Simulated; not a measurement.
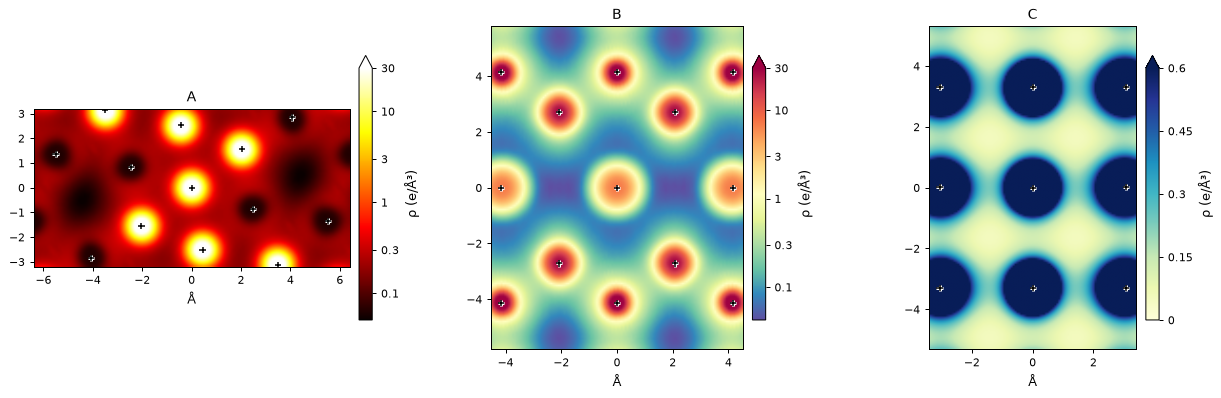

The valence pseudo-density of 3 systems, each on a plane through atoms (crosses mark nuclei in the plane).

Method: DFT PBE, scalar-relativistic, plane waves, PAW.

System 1: CaMn$_{2}$Ge$_{2}$, the (010) plane of the conventional cell. Space group I4/mmm; not relaxed (largest force 1.4 eV/Å); computed pressure about −12 GPa in this cell; computed without spin polarisation.

```cif
data_structure
_symmetry_space_group_name_H-M 'P 1'
_symmetry_Int_Tables_number 1
_cell_length_a 4.1700
_cell_length_b 4.1700
_cell_length_c 10.8800
_cell_angle_alpha 90.000
_cell_angle_beta 90.000
_cell_angle_gamma 90.000
_cell_volume 189.19
loop_
_atom_site_label
_atom_site_type_symbol
_atom_site_fract_x
_atom_site_fract_y
_atom_site_fract_z
_atom_site_occupancy
Ca1 Ca 0.00000 0.00000 0.00000 1
Ca2 Ca 0.50000 0.50000 0.50000 1
Mn1 Mn 0.00000 0.50000 0.25000 1
Mn2 Mn 0.50000 0.00000 0.75000 1
Mn3 Mn 0.50000 0.00000 0.25000 1
Mn4 Mn 0.00000 0.50000 0.75000 1
Ge1 Ge 0.00000 0.00000 0.38100 1
Ge2 Ge 0.50000 0.50000 0.88100 1
Ge3 Ge 0.00000 0.00000 0.61900 1
Ge4 Ge 0.50000 0.50000 0.11900 1
```

System 2: InSb, the (100) plane of the conventional cell. Space group Imm2; a structure from a database of computed crystals, not necessarily the ambient phase.

```
In Sb
1.0
     5.58206    0.00000    0.00000
     0.00000    6.12342    0.00000
     0.00000    0.00000    3.30451
In Sb
2 2
Direct
  0.00000 0.50000 0.12296
  0.50000 0.00000 0.62296
  0.00000 0.00000 0.12621
  0.50000 0.50000 0.62621
```

System 3: AlCu, the (010) plane of the standardised cell. Space group P-1; a structure from a database of computed crystals, not necessarily the ambient phase; computed without spin polarisation.

Question: Which map belongs to which system?

Answer: Panel A is system 3, AlCu: the plane holds Al and Cu. Al–Cu (2.41 Å): ρ is about 0.34 e/Å³ halfway. Panel B is system 1, CaMn$_{2}$Ge$_{2}$: the plane holds Ca, Mn and Ge. Mn–Ge (2.53 Å): ρ at the midpoint is about 0.36 e/Å³. Panel C is system 2, InSb: the plane holds In and Sb. In–Sb (3.06 Å): ρ at the midpoint is about 0.24 e/Å³.

Wall time of the runs, where recorded: PBE single point (5 atoms), 43 s on one thread of Arm Neoverse V2; PBE cell relaxation (10 atoms), 2.1 min on 2 threads of AMD EPYC 9R45 (Zen 5). Launch command of the longer: `dft run input.yaml --threads 2 --pin off --max-ram 5120MiB --backend cpu --events-out ev --progress --plain --runs-dir out`. This isn't a like-for-like benchmark. The hosts were shared, and the program was a development build.
